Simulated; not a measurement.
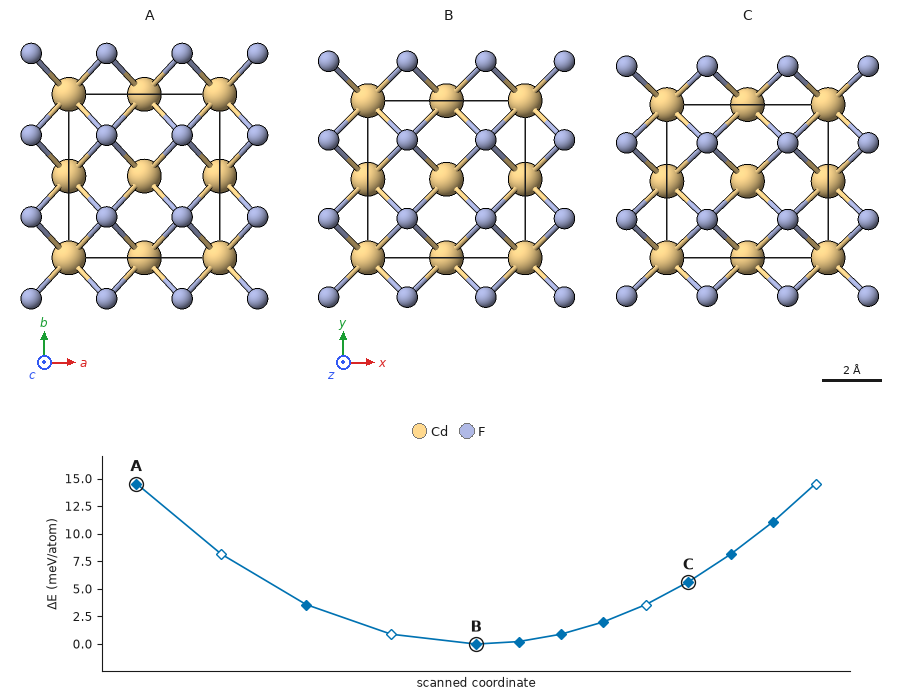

Frames of a one-coordinate scan of a crystal of CdF$_{2}$ (Fm-3m). x, y and z are the Cartesian axes of the input. Hollow markers are points alike by symmetry, not computed again. A ball-and-stick model of the conventional cell (4 times the calculation's cell), seen along the c axis. Lengths and directions refer to the drawn axes.

Level of theory: DFT PBEsol, scalar-relativistic, plane waves, PAW. (plane-wave cutoff 420 eV; k-point mesh 8 × 8 × 8; occupations gaussian; smearing width 0.05 eV; no spin polarisation). Energies (free energies at the smearing named) are counted from the cell as listed in its source, which wasn't relaxed.

What is being scanned?

Answer. The cell is strained along x and oppositely along y, with the atoms kept at their fractional coordinates. In the frames the strain is −0.04 (A), 0.00 (B), 0.025 (C). The lowest computed point lies at the strain 0.00 (0.0 meV/atom). At the ends of the scan the energy is 14.6 meV/atom (−0.04) and 14.6 meV/atom (0.04). The curvature at zero strain, (1/V) d²E/dε², is about 220 GPa; it is C₁₁ + C₂₂ − 2C₁₂ with clamped ions. The distortion takes the space group from Fm-3m to Fmmm. At the strain −0.04 the cell of the drawing goes a 5.388 → 5.172 Å, b 5.388 → 5.604 Å.

Timing: 9 of the runs behind this (PBEsol single point; inputs of 3 atoms) needed 1.4 to 3.5 s of wall time each (median 3.4 s), on one thread (processor not recorded). The program was a development build.
